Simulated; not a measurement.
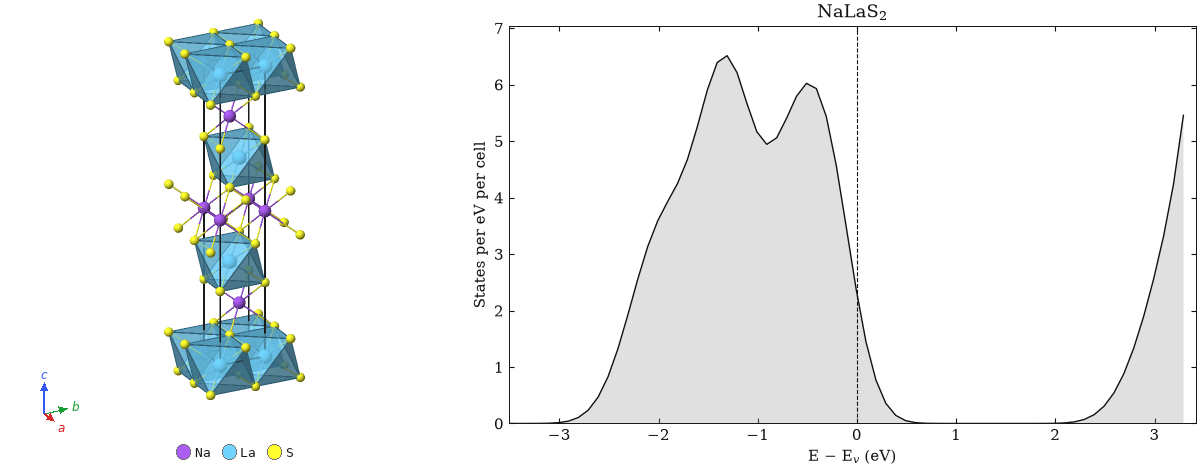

Density of states, beside the structure. Energies are counted from the top of the valence band. The DOS curve is built from the levels of the k mesh with Gaussians 0.55 eV wide, which also blur the band edges; ripples of that width can come from the mesh.

System: NaLaS₂, space group R-3m, 4 atoms in the primitive cell, relaxed with r2SCAN.

```
Na La S
1.0
     2.11237    1.21958    6.61561
    -2.11237    1.21958    6.61561
     0.00000   -2.43915    6.61561
Na La S
1 1 2
Direct
  0.50000 0.50000 0.50000
  0.00000 0.00000 0.00000
  0.74557 0.74557 0.74557
  0.25443 0.25443 0.25443
```

Level of theory: PBE, built-in PAW set, no spin polarisation, no spin-orbit coupling, 8×8×8 k mesh, 420 eV cutoff, Fermi-Dirac smearing of 0.02 eV.

### Is there a gap at the Fermi level, and how wide?

There is a gap; over the k points computed it is 2.57 eV (indirect; the smallest direct gap on the k mesh is 2.96 eV).

Semilocal functionals put the empty 4f levels of La too low. LDA, GGA and most meta-GGA functionals understate gaps. The cell comes from a database of computed structures, and whether it is the stable form of this composition wasn't checked.

Timing: the PBE band structure behind this (4 atoms in its input) took 6 s of wall time on 2 threads of Intel Xeon Platinum 8488C (Sapphire Rapids), with a peak memory of 0.5 GiB. Command: `dft run input.yaml --threads 2 --pin off --max-ram 2211MiB --backend cpu --events-out ev --progress --plain --runs-dir out`. The host was shared, so the time is rough. The program was a development build.
